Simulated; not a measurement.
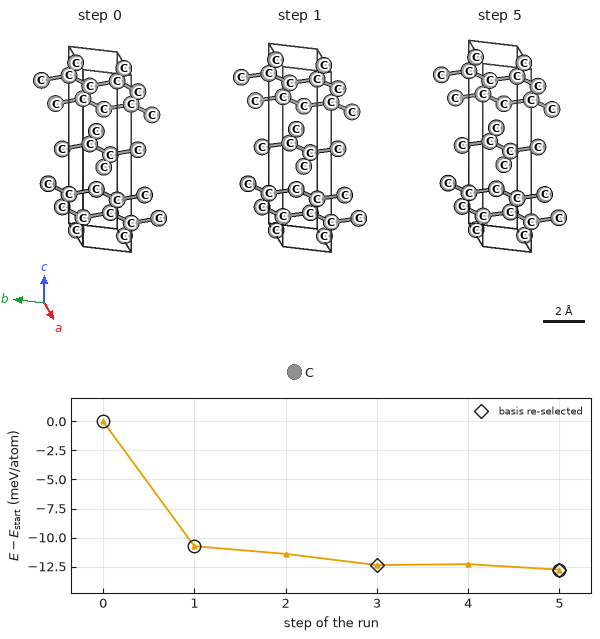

Frames of a relaxation of crystalline C (set up in R-3m) (coarse preliminary run), marked on the history of the run. The picture is a ball-and-stick view of the conventional cell (3 times the calculation's cell), seen from a free direction. Lengths and directions refer to the drawn axes.

Theory: DFT PBEsol, scalar-relativistic, plane waves, PAW.

The input:
```yaml
crystal:
  lattice:
    - [1.2280263465, 0.7090013417, 3.3470108394]
    - [-1.2280263465, 0.7090013417, 3.3470108394]
    - [0.0, -1.4180026834, 3.3470108394]
  atoms:
    - { symbol: C, position: [0.164, 0.164, 0.164] }
    - { symbol: C, position: [0.836, 0.836, 0.836] }
basis:
  ecutwfc: 420
kpoints:
  mp_grid: { grid: [12, 12, 12] }
hamiltonian:
  xc: pbesol
scf:
  occupations: { method: gaussian, width: 0.1 }
output:
  forces: true
  stress: true
  eigenvalues: true
relax:
  adjacent_minimum: "off"
  f_tol: 0.05
  max_steps: 80
  cell: { stress_tol: 0.5 }
```

Command:
```bash
dft run input.yaml --threads 2 --pin off --max-ram 5120MiB --backend cpu --events-out ev --progress --plain --runs-dir out
```

Q: Describe the path.

A: The energy falls by 12.8 meV per atom in 3 accepted moves (5 points after the start). The largest force component goes from 0.86 to 0.011 eV/Å. Pressure: 1.13 GPa at the start and 0.22 GPa at the end. The SCF was repeated twice at an unchanged geometry on a basis and grid sized afresh for the cell, which shifted the energy by 1.0 meV per atom at most. The largest moves relative to the cell, 0.027 Å, are those of C1 and C2. C1 goes along +c. Cell: a = b 2.456 → 2.459 Å (+0.1 %), c 10.041 → 10.384 Å (+3.4 %). Volume +3.6 %. The space group stays R-3m (No. 166). The run took 5.8 s on 2 threads of Arm Neoverse V2, with other jobs on the host, peak memory 0.3 GiB. Energy changes below include the shifts from bases selected anew. From step 0 to 1: C atoms move most (0.03 Å), volume +2.1 %, energy −10.7 meV per atom. From step 1 to 5: volume +1.5 %, energy −2.0 meV per atom.

```csv
step,"E − E(0), meV/atom","largest force component, eV/Å","pressure, GPa","volume, Å³/atom",note
0,0.00,0.8611,1.13,8.742,
1,-10.74,0.1974,-0.66,8.926,
2,-11.41,0.0041,-0.04,8.954,
3,-12.37,0.0044,0.11,8.954,"same geometry, new basis"
4,-12.29,0.0114,0.18,9.060,
5,-12.76,0.0115,0.22,9.060,"same geometry, new basis"
```
